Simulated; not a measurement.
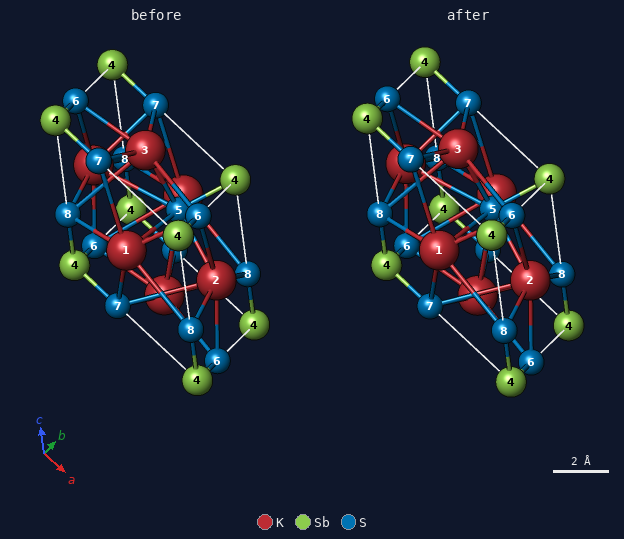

The structure of a crystal of K3SbS4 (built on the database type) before (left) and after (right) a relaxation, at one scale.

A ball-and-stick model of the cell of the calculation, seen slightly off an axis.

Case: structure listed in a database for this formula (I-43m, No. 217).

The calculation used DFT PBE, scalar-relativistic, plane waves, PAW. Settings: plane-wave cutoff 420 eV; k-point mesh 6 × 6 × 6; occupations gaussian; smearing width 0.02 eV; no spin polarisation; cell and atoms relaxed; force threshold 0.01 eV/Å; at most 80 steps.

Q: Summarise the run.

A: The energy falls by 27.7 meV per cell of the calculation in 2 accepted moves (3 points after the start). Largest force component: 0.13 eV/Å at the start, 0.0046 eV/Å at the end. The pressure goes from 1.14 to 0.02 GPa. The SCF was repeated once at an unchanged geometry on a basis and grid sized afresh for the cell, which shifted the energy by 0.5 meV per cell of the calculation at most. The largest moves relative to the cell, 0.013 Å, are those of S5, S6, S7 and S8. S8 goes along −c. Sb and K stay in place. The drawn cell changes as follows: a = b = c 6.717 → 6.806 Å (+1.3 %); the volume changes by +4.0 %. Some distances before and after: K1–S5 3.810 → 3.867 Å, K1–S5 (another image) 3.169 → 3.210 Å, Sb4–S5 2.359 → 2.378 Å. The space group stays I-43m (No. 217).

The PBE cell relaxation behind this (8 atoms in its input) took 62 s on one thread of Arm Neoverse V1, with a peak memory of 0.48 GiB. Command: `dft run input.yaml --threads 1 --pin off --max-ram 2560MiB --backend cpu --events-out ev --progress --plain --runs-dir out`. The host was shared, and the program was a development build.
